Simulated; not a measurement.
The structure in question:

```
Ti O
1.0
     5.05424    0.00000    0.00000
    -2.52712    4.37710    0.00000
     0.00000    0.00000    2.84598
Ti O
3 3
Cartesian
  2.5271 1.4590 1.4230
  0.0000 2.9181 1.4230
  0.0000 0.0000 0.0000
  1.5402 2.6677 0.0000
  1.9738 0.0000 0.0000
  -0.9869 1.7094 0.0000
```

Interpret the file: composition, symmetry and coordination.

Answer. Chemical formula TiO. Symmetry: P-62m (No. 189), primitive hexagonal lattice. It has 6 atoms to the cell (3 Ti, 3 O). Numbers of contacts at bonding distance: Ti 5 to 11 (mean 9.0) and O 5. Some metal-metal contacts may not be counted.

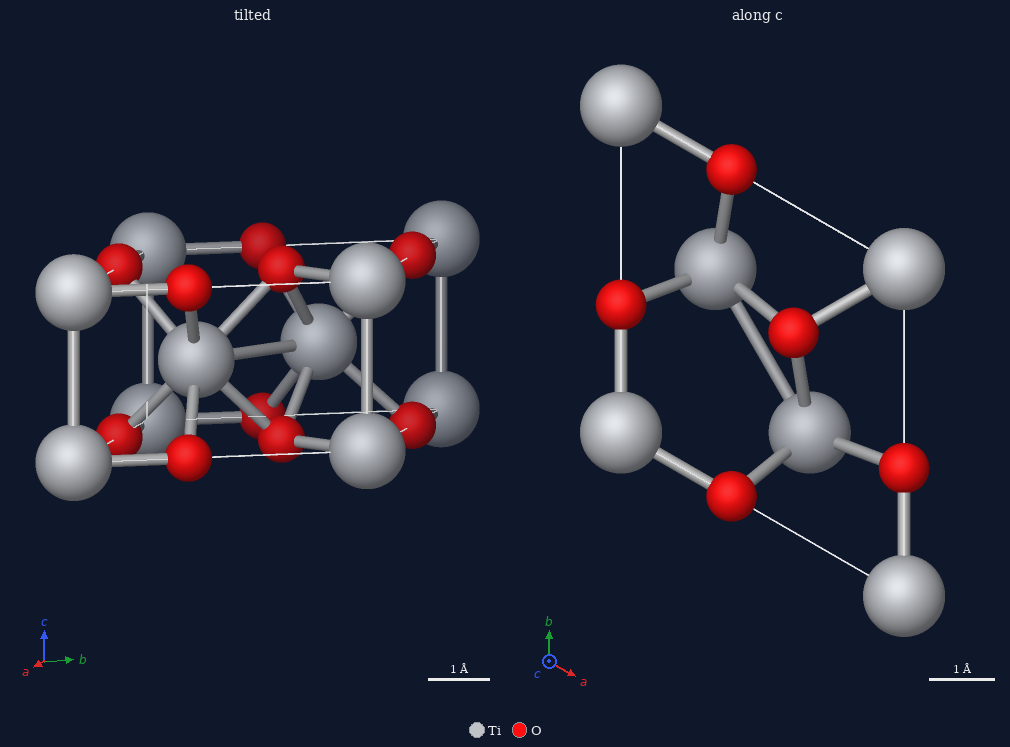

The image is a ball-and-stick drawing of a crystal, viewed slightly off an axis and along the c axis. The box is the conventional unit cell; atoms on or close to its faces, edges and corners are drawn wherever they repeat.

Its origin is a structure listed in the Materials Project. It was relaxed with DFT r2SCAN+U, scalar-relativistic, plane waves, PAW under a constraint or pressure on the cell, so some stress remains.

The r2SCAN+U cell relaxation behind this (6 atoms in its input) took 4.5 min of wall time on one thread of Intel Xeon 6975P-C (Granite Rapids), with a peak memory of 1.5 GiB. The host was shared, so the time is rough. The program was a development build.
